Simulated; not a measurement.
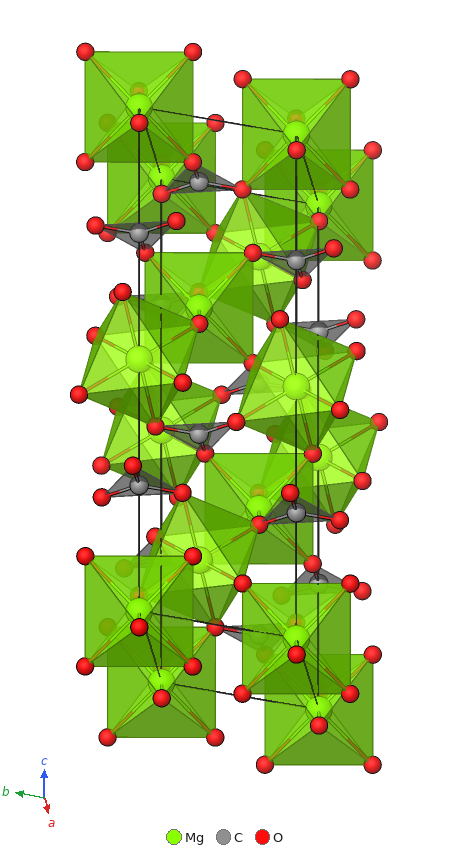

An orthographic polyhedral view of the structure, from a general direction. Atoms at the boundary of the conventional unit cell (the box) are drawn once for each face, edge or corner they touch. Some atoms of the next cells are drawn as well.

Cell constants: a = 4.68 Å, b = 4.68 Å, c = 15.29 Å, α = 90.00°, β = 90.00°, γ = 120.00°.

Bonding distances used: C–O up to 1.65 Å, Mg–O up to 2.69 Å (cut-off distances).

The composition is MgCO₃.

Which of the Bravais lattices applies?

Rhombohedral (trigonal R) lattice; the crystal system is trigonal.

Describe the environment of the Mg atoms.

Six O in an octahedral arrangement at about 2.1 Å.

Give the coordination environment of O.

Each O has two Mg and one C in a distorted trigonal planar arrangement (about 2.1 Å to Mg, 1.3 Å to C).

The geometry is that of a measured structure from the Crystallography Open Database, scaled to 102.2 % of the listed volume, without relaxation. It went into a calculation with the program.

At this level of theory the cell isn't at rest (stretched, at -6 GPa), so its distances can differ from those at equilibrium, the more so the softer the solid.

The run behind this (10 atoms in its input) took 2 min of wall time on one thread (processor not recorded). The program was a development build.
